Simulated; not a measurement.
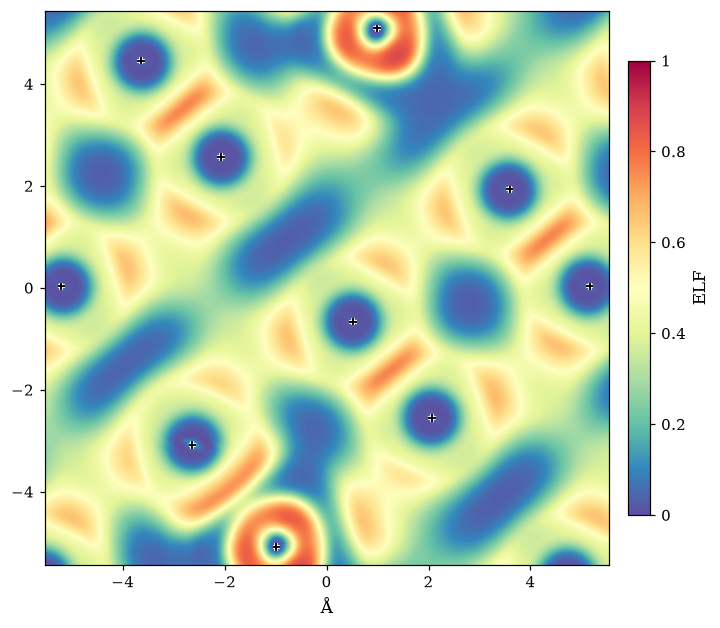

The electron localisation function on a plane through atoms (crosses mark nuclei in the plane).

The calculation used DFT PBEsol, scalar-relativistic, plane waves, PAW.

Candidates:
A. Ni, a = 2.76 Å, b = 2.76 Å, c = 2.76 Å, α = 90.00°, β = 90.00°, γ = 90.00°. Space group Im-3m; a structure from a database of computed crystals, not necessarily the ambient phase; spin-polarised.
B. ZrGe₃₁ (cell with a defect), a = 9.56 Å, b = 9.56 Å, c = 10.36 Å, α = 116.04°, β = 116.04°, γ = 92.77°. 
C. Ti₅Al₂C₃, a = 3.05 Å, b = 3.05 Å, c = 48.22 Å, α = 90.00°, β = 90.00°, γ = 120.00°. Space group R-3m; a structure from a database of computed crystals, not necessarily the ambient phase; computed without spin polarisation.

Question: Which system is this?

Answer: Candidate B: ZrGe₃₁ on the (11̄0) plane of the calculation cell, which holds Zr and Ge. Ge–Ge (2.45 Å): the ELF peaks at about 0.75 between the atoms (a shared electron pair). Zr–Ge (2.60 Å): the ELF peaks at about 0.75 in the valence shell of Ge, 1.1 Å from its nucleus, and is about 0.60 at the midpoint.

Wall-clock times: PBEsol cell relaxation (2 runs), 31 s to 8.8 min each on 1 to 2 threads; PBEsol relaxation (32 atoms), 10 min on 4 threads. They ran on various AMD EPYC, Arm Neoverse and Intel Xeon processors. The times give a sense of scale, and aren't a controlled comparison. The hosts were shared with other jobs. The program was a development build.
